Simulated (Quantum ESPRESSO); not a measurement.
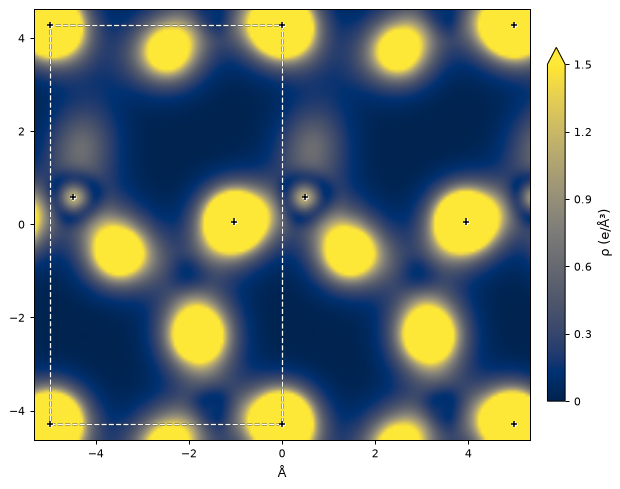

The valence electron density on a plane through atoms (crosses mark nuclei in the plane).

Level of theory: Quantum ESPRESSO, Kohn-Sham DFT of a periodic cell, PBE, SSSP 1.3 efficiency PBE.

Candidates:
A. CoSi, a = 2.78 Å, b = 2.78 Å, c = 2.78 Å, α = 90.00°, β = 90.00°, γ = 90.00°. Space group Pm-3m; a structure from a database of computed crystals, not necessarily the ambient phase; spin-polarised.
B. SiO$_{2}$, a = 4.98 Å, b = 4.98 Å, c = 6.96 Å, α = 90.00°, β = 90.00°, γ = 90.00°. Space group P4₁2₁2; not relaxed (largest force 0.4 eV/Å); computed pressure about 7 GPa in this cell.
C. VO$_{2}$, a = 5.02 Å, b = 3.07 Å, c = 5.05 Å, α = 90.00°, β = 107.92°, γ = 90.00°. Space group C2/m; a structure from a database of computed crystals, not necessarily the ambient phase; not relaxed (largest force 0.5 eV/Å); computed pressure about −8 GPa in this cell; spin-polarised.

Question: Which system is this?

Answer: Candidate B: SiO$_{2}$ on the (011) plane of the conventional cell, which holds Si and O. Si–O (1.61 Å): the density is about 1.2 e/Å³ at the midpoint.

Run times: 3 timed runs behind this (PBE single point; inputs of 2 to 12 atoms) needed 62 s to 4.3 min of wall time each, on 1 to 2 threads or MPI ranks of various AMD EPYC and Arm Neoverse processors. The hosts were shared with other jobs, which can slow a run. Quantum ESPRESSO was version 7.5.
